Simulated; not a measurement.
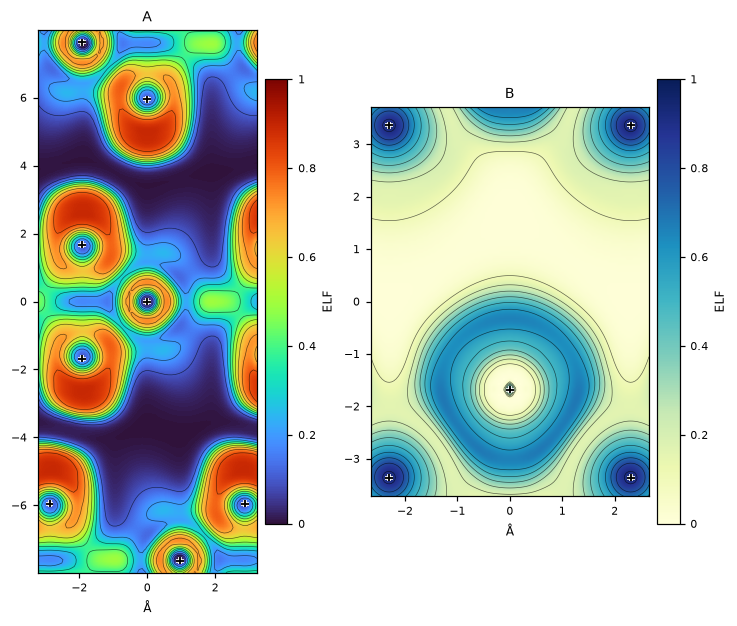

The ELF of 2 systems, each on a plane through atoms (crosses mark nuclei in the plane).

Level of theory: DFT PBE, scalar-relativistic, plane waves, PAW.

System 1: WSe₂, the (010) plane of the conventional cell. Space group C2/m.

```cif
data_structure
_symmetry_space_group_name_H-M 'P 1'
_symmetry_Int_Tables_number 1
_cell_length_a 5.7516
_cell_length_b 3.3207
_cell_length_c 15.5260
_cell_angle_alpha 90.000
_cell_angle_beta 100.674
_cell_angle_gamma 90.000
_cell_volume 291.40
loop_
_atom_site_label
_atom_site_type_symbol
_atom_site_fract_x
_atom_site_fract_y
_atom_site_fract_z
_atom_site_occupancy
W1 W 0.54167 0.50000 0.25000 1
W2 W 0.04167 0.00000 0.25000 1
W3 W 0.45833 0.50000 0.75000 1
W4 W 0.95833 0.00000 0.75000 1
Se1 Se 0.73668 0.50000 0.64002 1
Se2 Se 0.23668 0.00000 0.64002 1
Se3 Se 0.15334 0.50000 0.14002 1
Se4 Se 0.65334 0.00000 0.14002 1
Se5 Se 0.84666 0.50000 0.85998 1
Se6 Se 0.34666 0.00000 0.85998 1
Se7 Se 0.26332 0.50000 0.35998 1
Se8 Se 0.76332 0.00000 0.35998 1
```

System 2: CdTe, the (100) plane of the conventional cell. Space group I-4m2; changed on purpose from its base cell (strain -0.015 along x and y, +0.015 along z, atoms carried along).

Question: Which map belongs to which system?

Answer: Panel A is system 1, WSe₂: the plane holds W and Se. W–Se (2.55 Å): the ELF is about 0.55 at the midpoint. Panel B is system 2, CdTe: the plane holds Cd and Te. Cd–Te (2.85 Å): the ELF is about 0.50 at the midpoint and 0.15 at its lowest between the atoms.

Timing: of two timed runs behind this (PBE single point; inputs of 2 to 6 atoms), the shorter needed 7.5 s of wall time and the longer 23 s, on 2 threads of Intel Xeon at 2.7 GHz. Launch command: `dft run input.yaml --threads 2 --pin off --max-ram 5120MiB --backend cpu --events-out ev --progress --plain --runs-dir out`. The hosts were shared, and the program was a development build.
